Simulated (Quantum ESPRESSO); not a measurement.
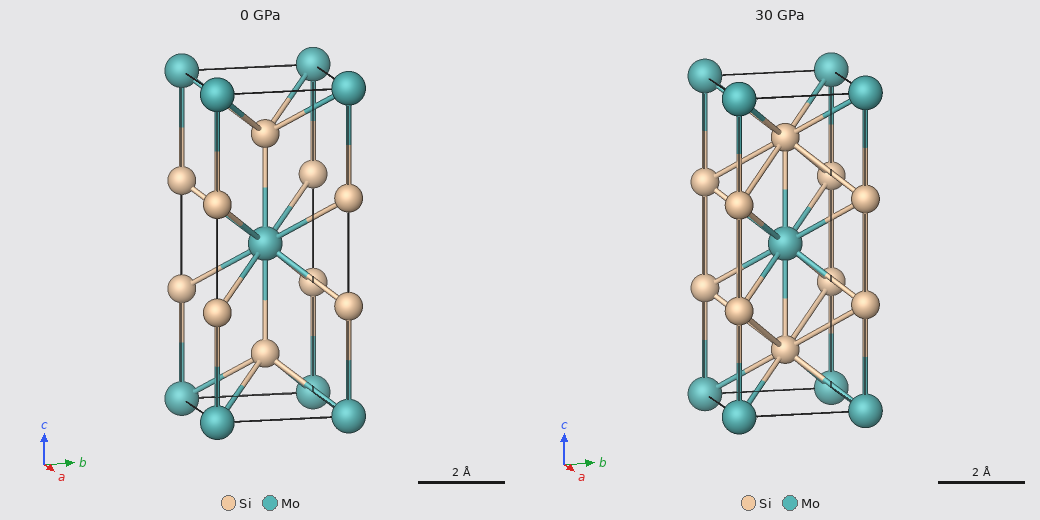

Si2Mo, space group I4/mmm (No. 139), relaxed (cell and atoms) under a series of hydrostatic pressures; the conventional cell is drawn at the lowest and the highest, to one scale (sticks follow a distance rule). The start was a structure as deposited in the Crystallography Open Database.

Alike in all runs: Quantum ESPRESSO 7.5; functional PBEsol; potentials GBRV 1.5 PBEsol; cutoff 707 eV; k mesh 12 × 12 × 12 on the run's cell of 3 atoms; occupations fermi-dirac, width 0.05 eV; no spin polarisation; no spin-orbit coupling.

| pressure (GPa) | volume (Å³/atom) | a (Å) | c (Å) |
| --- | --- | --- | --- |
| 0.0 | 13.252 | 3.189 | 7.819 |
| 2.0 | 13.134 | 3.179 | 7.799 |
| 5.0 | ? | ? | ? |
| 10.0 | 12.712 | 3.142 | 7.726 |
| 20.0 | 12.269 | 3.102 | 7.649 |
| 29.9 | 11.894 | 3.068 | 7.582 |

Question: Fit a third-order Birch-Murnaghan equation to the rows given and use it to fill in the volume that is left out.

Answer: The fit gives V0 = 13.25 Å³/atom, B0 = 219 GPa and B0′ = 4.3, which puts the volume at 5.0 GPa at 12.97 Å³/atom. The run gave volume 12.967 Å³/atom; a 3.164 Å; c 7.770 Å.

Question: Which axis yields most up to 30 GPa?

Answer: The a axis: a −3.8 %, c −3.0 %, against −10.2 % in volume.

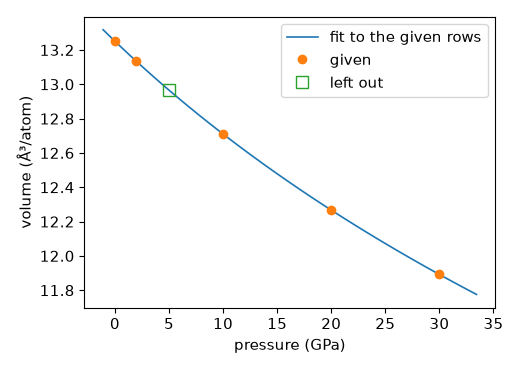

Volume against pressure, with the fit. The structure was kept in its own symmetry, so a change to another phase within this range wouldn't be seen.

Timing: 6 timed runs behind this (PBEsol cell relaxation; inputs of 3 atoms) took 5.7 to 6.8 min of wall time each (median 6 min), on 2 MPI ranks of Arm Neoverse V1. Launch command: `OMP_NUM_THREADS=1 mpirun -n 2 pw.x -nk 2 -in pw.in > pw.out`. The hosts were shared with other jobs, which can slow a run.
